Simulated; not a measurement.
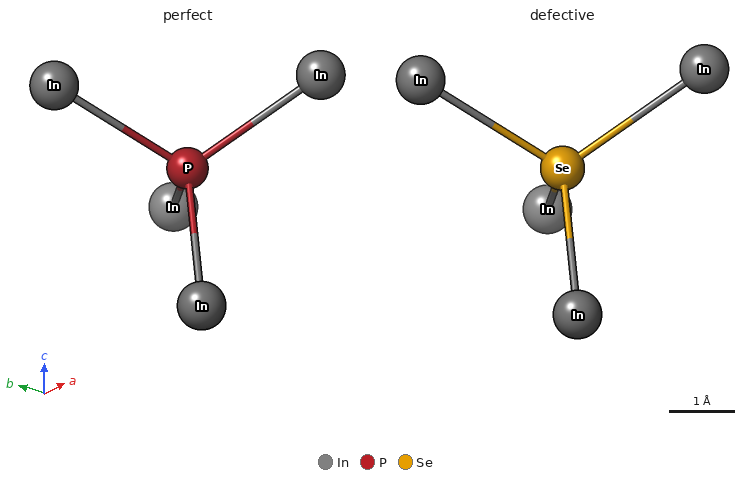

Left: perfect InP. Right: the same region with one point defect, after relaxing the atoms in a supercell of 54 sites. The picture is a ball-and-stick view of the atoms within 3.3 Å of one point, seen from a free direction.

All numbers below come from DFT, PBE, plane-wave PAW, default files, scalar-relativistic, frozen cores. (plane-wave cutoff 420 eV; k-point mesh 3 × 3 × 3; occupations fermi dirac; smearing width 0.01 eV; no spin polarisation) A uniform background neutralises the charged cell. The axes drawn are those of the host's conventional cell.

### What kind of defect was made?

A phosphorus atom is replaced by selenium.

The charge state of the cell is +1.

### How does the lattice respond?

In the host the P atom has 4 In at 2.54 Å; the Se atom ends with 4 In at 2.71 Å. Of the host's atoms, an indium atom moves furthest from its site, by 0.16 Å. Relaxing the atoms from the host's sites lowers the energy by 0.53 eV.

Limits of the set-up: the cell is charged, on a uniform background, and energies carry no finite-size correction.

The run behind this (54 atoms in its input) took 1.9 min of wall time on 4 threads of Intel Xeon 6975P-C (Granite Rapids), with a peak memory of 5.7 GiB. The command was `dft run input.yaml --threads 4 --pin off --max-ram 8192MiB --backend cpu --events-out ev --progress --plain --runs-dir out`. The machine was shared, and the program was a development build.
